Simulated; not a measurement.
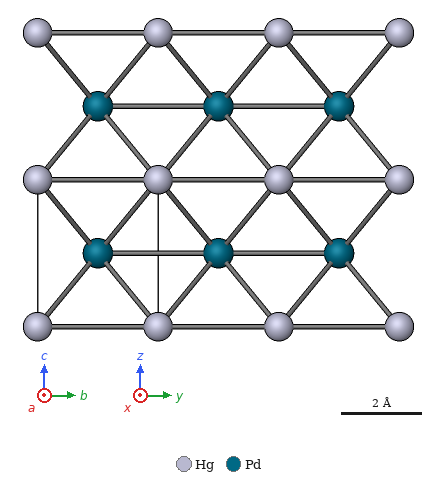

A scan of a crystal of HgPd (P4/mmm): the cell is strained along y alone, with the atoms kept at their fractional coordinates. x, y and z are the Cartesian axes of the input. The picture shows the reference cell. The picture is a ball-and-stick view of the cell of the calculation, repeated 2 × 3 × 2 with one cell outlined, seen along the a axis.

The calculation used an electronic-structure code, DFT LDA, scalar-relativistic, plane waves, PAW. Set-up: plane-wave cutoff 420 eV; k-point mesh 16 × 16 × 14; occupations gaussian; smearing width 0.15 eV; no spin polarisation. Energies (free energies at the smearing named) are counted from the cell as listed in its source, which wasn't relaxed.

```
CELL_PARAMETERS angstrom
3.02995 0.00000 0.00000
0.00000 3.02995 0.00000
0.00000 0.00000 3.69200
ATOMIC_POSITIONS crystal
Hg 0.00000 0.00000 0.00000
Pd 0.50000 0.50000 0.50000
```

Give the energy at each point (the strain: −0.060, −0.030, 0.000, 0.015, 0.045).

```tsv
strain	energy change (meV/atom)
−0.060	12.3
−0.030	−5.8
0.000	0.0
0.015	9.6
0.045	38.3
```

The lowest computed point lies at the strain −0.03 (−5.8 meV/atom). The end points stand at 12.3 meV/atom (−0.06) and 38.3 meV/atom (0.045). The unrelaxed reference is under a pressure of −4.6 GPa, which tilts the curve. The distortion takes the space group from P4/mmm to Pmmm. At the strain −0.06 the cell of the drawing goes b 3.030 → 2.848 Å.

As a plot:

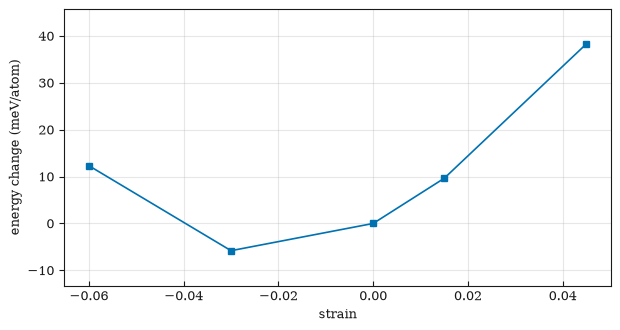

Timing: 5 of the runs behind this (LDA single point; inputs of 2 atoms) took 23 to 41 s of wall time each (median 37 s), on one thread of Arm Neoverse N1. Launch command: `dft run input.yaml --threads 1 --pin off --max-ram 1228MiB --backend cpu --events-out ev --progress --plain --runs-dir out`. The hosts were shared, so the times are rough. The program was a development build.
